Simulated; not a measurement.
Consider Si3N4.

```
CELL_PARAMETERS angstrom
7.59500 0.00000 0.00000
-3.79750 6.57746 0.00000
0.00000 0.00000 2.90230
ATOMIC_POSITIONS crystal
Si 0.76732 0.17356 0.25000
Si 0.59376 0.76732 0.75000
Si 0.82644 0.59376 0.25000
Si 0.23268 0.82644 0.75000
Si 0.40624 0.23268 0.25000
Si 0.17356 0.40624 0.75000
N 0.02936 0.32975 0.25002
N 0.69961 0.02936 0.75002
N 0.67025 0.69961 0.25002
N 0.97064 0.67025 0.75002
N 0.30039 0.97064 0.25002
N 0.32975 0.30039 0.75002
N 0.33333 0.66667 0.74990
N 0.66667 0.33333 0.24990
```

Space group P6₃/m (the run itself found P63); computed pressure about 6 GPa in this cell.

Method: DFT, PBE, plane-wave PAW, default files, scalar-relativistic, frozen cores.

**What can the converged valence pseudo-density and electron localisation function tell about the bonding?**

Si–N (1.73 Å): ρ at the midpoint is about 1.1 e/Å³; the ELF peaks at about 0.90 between the atoms; a polar covalent bond.

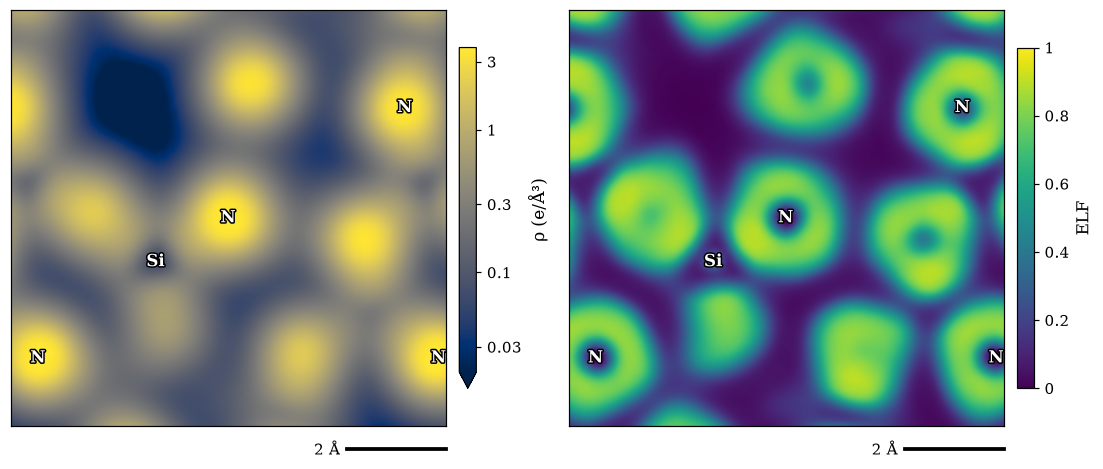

Computed valence pseudo-density and electron localisation function on the (111) plane of the conventional cell, in this order. Atoms just off the plane (Si, 0.4 Å away and N, 0.3 Å away) can leave unmarked features too.

Core electrons are frozen (PAW), and the valence fields are smoothed inside the atomic spheres.

A run of the calculation behind this (14 atoms in its input) took 92 s on one thread of AMD EPYC 9R14 (Zen 4), with a peak memory of 0.49 GiB. Launch command: `dft run input.yaml --threads 1 --pin off --max-ram 3072MiB --backend cpu --events-out ev --progress --plain --runs-dir out`. The host was shared, so the time is rough. The program was a development build.
